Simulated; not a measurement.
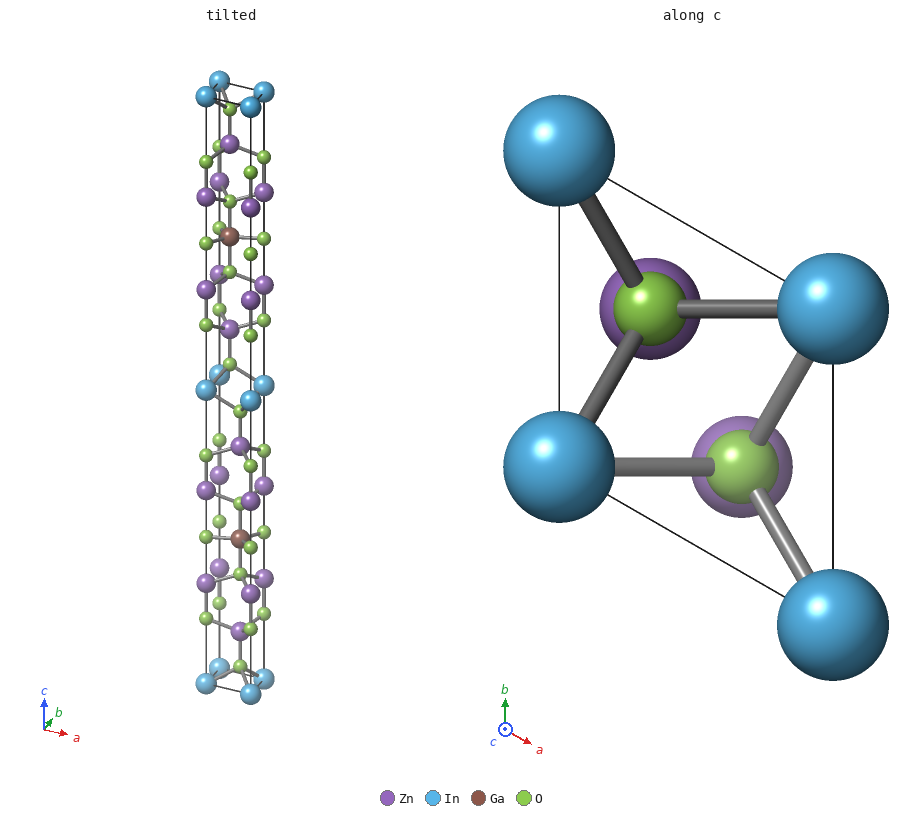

Ball-and-stick drawing of the structure, looking slightly off an axis and along the c axis. Thin lines show the conventional unit cell, with boundary atoms drawn in all their periodic places.

Cell constants: a = 3.328 Å, b = 3.328 Å, c = 33.396 Å, α = 90.00°, β = 90.00°, γ = 120.00°.

> Determine the stoichiometry.

Zn4InGaO7. The cell holds 8 Zn, 2 In, 2 Ga, 14 O, counting shared atoms by their share.

> What does the coordination shell of Ga look like?

Each Ga has five O in a trigonal bipyramidal arrangement at about 1.9 to 2.0 Å.

> What lies around Zn?

Each Zn has four O in a tetrahedral arrangement at about 2.0 Å.

> Does the bonding give isolated units, chains, sheets or a framework?

The bonds build a three-dimensional framework.

The structure comes from a structure listed in the Materials Project. Earlier steps of the study may have refined or changed the cell and positions. A calculation with the program used it as input.

The run behind this (26 atoms in its input) took 53 s on one thread of Intel Xeon Platinum 8259CL (Skylake/Cascade Lake). Command: `dft run input.yaml --threads 1 --pin off --max-ram 2560MiB --backend cpu --events-out ev --progress --plain --runs-dir out`. The host was shared with other jobs. The program was a development build.
